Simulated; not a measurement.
Given this structure:

```
Hg Se
1.0
     6.09926    0.00000    0.00000
     0.00000    6.09926    0.00000
     0.00000    0.00000    6.09926
Hg Se
4 4
Direct
  0.00000 0.00000 0.00000
  0.00000 0.50000 0.50000
  0.50000 0.00000 0.50000
  0.50000 0.50000 0.00000
  0.25000 0.25000 0.25000
  0.25000 0.75000 0.75000
  0.75000 0.25000 0.75000
  0.75000 0.75000 0.25000
```

Q: Interpret the file: composition, symmetry and coordination.

A: The formula is HgSe. The symmetry is that of F-43m (No. 216), on a face-centred cubic lattice. This arrangement goes by the name zinc blende (sphalerite type). The cell has 8 atoms, namely 4 Hg, 4 Se. The coordination shell of Hg holds four Se in a tetrahedral arrangement at 2.64 Å. The neighbours of Se are four Hg in a tetrahedral arrangement at 2.64 Å. The bonds build a three-dimensional framework.

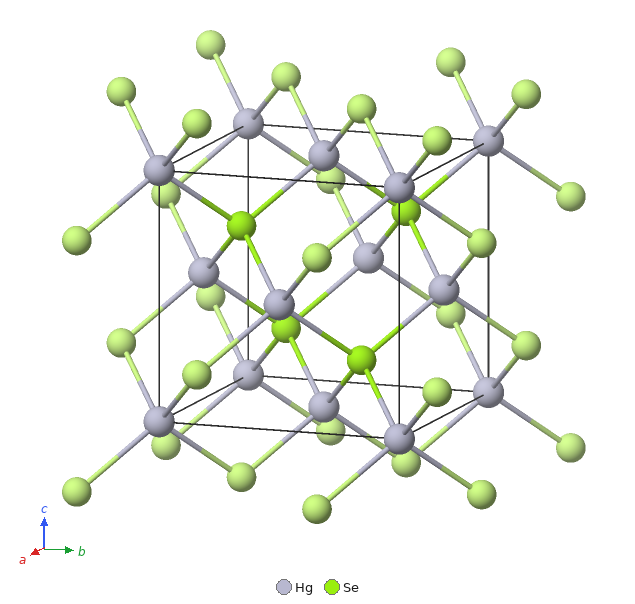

This ball-and-stick model is shown slightly off an axis. The outline marks the conventional unit cell. The bonded neighbours beyond the faces are included, in fainter colours. Colours: mercury light grey, selenium green.

Starting structure: a structure as deposited in the Crystallography Open Database. The cell was then strained or its atoms displaced on purpose. A calculation with the program used it as input.

Time and hardware: the PBEsol single point behind this (2 atoms in its input) took 17 s (wall time) on one thread (processor not recorded). Command: `dft run input.yaml --threads 1 --pin off --max-ram 1331MiB --backend cpu --events-out ev --progress --plain --runs-dir out`. The program was a development build.
